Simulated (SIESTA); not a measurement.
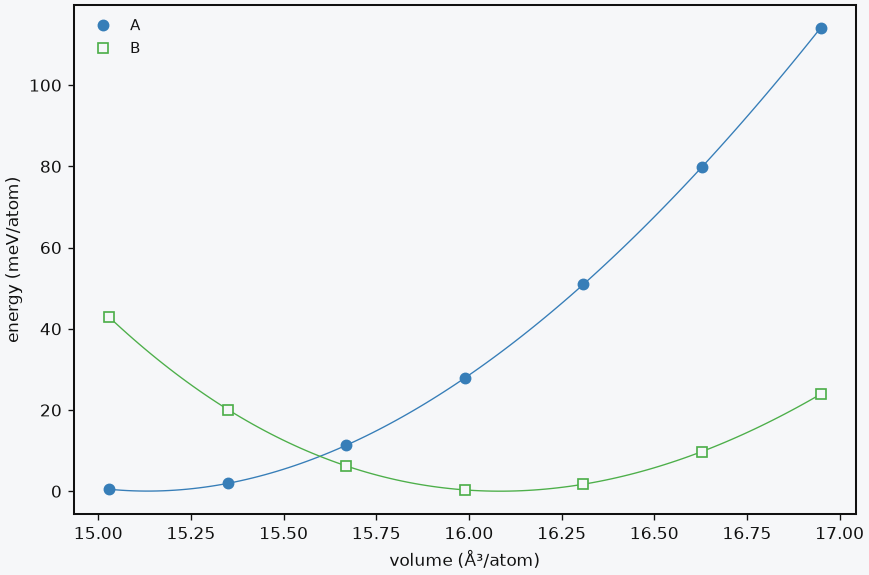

The figure compares two calculations of the energy against volume, each curve from its own zero. The first is for TiMo, space group Cmmm (No. 65).

The cell holds 2 atoms.

Computed with SIESTA 5.4.2: DFT in numerical atomic orbitals with pseudopotentials, no spin polarisation; energies at scaled volumes of the given cell, shape and fractions fixed, counted from the fit's minimum, third-order Birch-Murnaghan fit. Level: LDA.

k mesh 10×10×6; occupations Fermi–Dirac; smearing width 0.05 eV; potentials PseudoDojo 0.4 standard, converted to PSML, two zetas on semicore shells; program settings basis DZP, mesh cutoff 800 Ry.

In the second, the level changes from LDA to PBE.

**Which of A and B is the second calculation, and what did the change do?**

B. The equilibrium volume rises from 15.13 to 16.08 Å³/atom (+6.3 %) and the bulk modulus falls from 202 to 179 GPa (−11 %). As usual, the local density approximation binds more tightly than this gradient-corrected functional.

For both, limits of the calculation: mulliken charges of long orbitals; shape and atomic fractions are frozen while scaling, which makes layered, chain and framework solids too stiff.

V0 and the bulk modulus come from third-order Birch–Murnaghan fits.

Wall times with 2 atoms in the input: LDA single point (7 runs), 97 s to 1.8 min each; PBE single point (7 runs), 1.9 to 2.2 min each; LDA equation of state, 12 min; PBE equation of state, 14 min. They ran on one thread of Arm Neoverse V1 or Arm Neoverse V2. The times give a sense of scale, and aren't a controlled comparison. The hosts were shared with other jobs, which can slow a run.
